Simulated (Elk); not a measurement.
Take the following structure.

```yaml
crystal:
  lattice:
    - [4.19414, 0.00000, 0.00000]
    - [0.00000, 4.19414, 0.00000]
    - [0.00000, 0.00000, 4.19414]
  atoms:
    - { symbol: Sr, position: [0.00000, 0.00000, 0.00000] }
    - { symbol: Te, position: [0.50000, 0.50000, 0.50000] }
```

> What does this file describe?

The structure is one of SrTe. Its lattice is primitive cubic, its space group Pm-3m (No. 221). The structure is of the kind named caesium chloride (CsCl, B2) type. In the cell are 1 Sr, 1 Te, which makes 1 formula unit. The coordination shell of Sr holds eight Te in a cubic arrangement at 3.63 Å. Around each Te lie eight Sr in a cubic arrangement at 3.63 Å. The bonds build a three-dimensional framework.

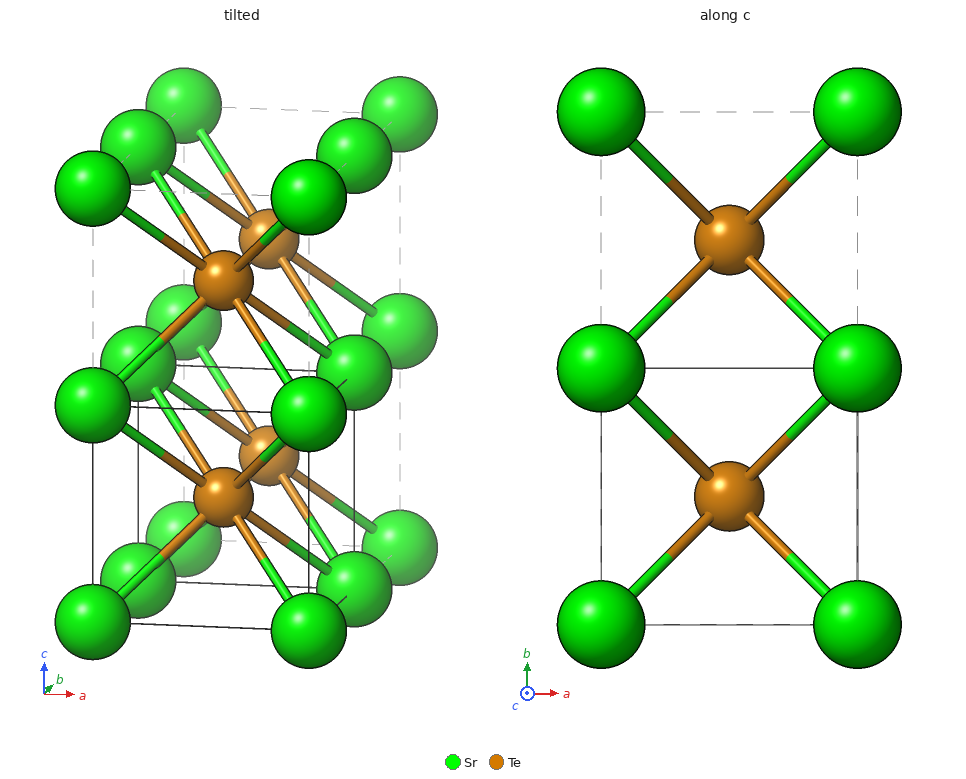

Ball-and-stick drawing of the structure, looking slightly off an axis and along the c axis. Solid lines give the conventional unit cell, repeated here 1×2×2 times. Colours: strontium green, tellurium orange.

Its origin is a structure listed in the Materials Project. The cell was then strained or its atoms displaced on purpose. A calculation with Elk used it as input.

Timing: the Elk run behind this (2 atoms in its input) needed 2.6 min of wall time on one thread (processor not recorded). Command: `OMP_NUM_THREADS=1 elk`.
